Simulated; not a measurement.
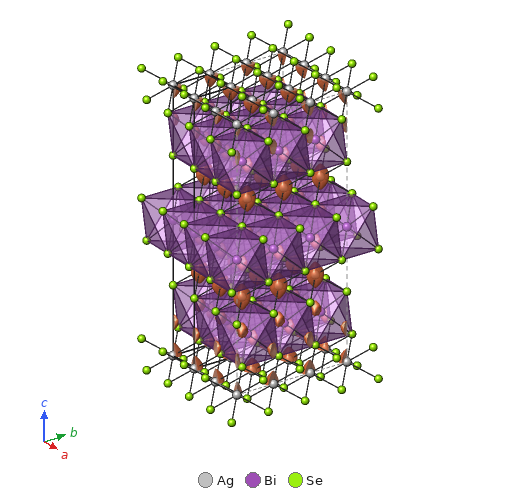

Bond-valence mismatch map for Ag+ in AgBiSe2 (R-3m): the orange surface encloses the points where |V − 1| < 0.6 v.u. (3×3×1 cells, view slightly off an axis). Pale faces close the region where the drawn box cuts it.

At each point the valence sum V of an Ag+ ion is computed from the anions within 5 Å (s = exp((R0 − d)/b), R0 fitted to published crystal structures with b = 0.37 Å; R0: Ag+–Se 2.187 Å). Points too close to the other cations are excluded (2.2 Å from Bi). The other Ag+ ions are ignored. This is an empirical screen for pathways, not an energy calculation.

Origin of the cell: a calculation's input that goes back to an entry of the Crystallography Open Database (an earlier step may have relaxed or displaced it).

```cif
data_structure
_symmetry_space_group_name_H-M 'R-3m:H'
_symmetry_Int_Tables_number 166
_cell_length_a 4.1646
_cell_length_b 4.1646
_cell_length_c 19.7925
_cell_angle_alpha 90.000
_cell_angle_beta 90.000
_cell_angle_gamma 120.000
_cell_volume 297.29
loop_
_atom_site_label
_atom_site_type_symbol
_atom_site_symmetry_multiplicity
_atom_site_Wyckoff_symbol
_atom_site_fract_x
_atom_site_fract_y
_atom_site_fract_z
_atom_site_occupancy
Ag1 Ag 3 a 0.00000 0.00000 0.00000 1
Bi1 Bi 3 b 0.33333 0.66667 0.16667 1
Se1 Se 6 c 0.66667 0.33333 0.07333 1
```

### How are the low-mismatch regions connected (counting the regions that come within 0.6 Å of a Ag site)?

No path at this level: the regions are isolated pockets that do not connect across cells.

### At which mismatch do paths open?

No path opens below 0.7 v.u. These are grid estimates, good to about 0.1 v.u.

### What is the valence sum at the Ag sites themselves?

1.12 v.u., against the formal 1.

Time and hardware: the run behind this (4 atoms in its input) took 82 s of wall time on one thread (processor not recorded). The program was a development build.
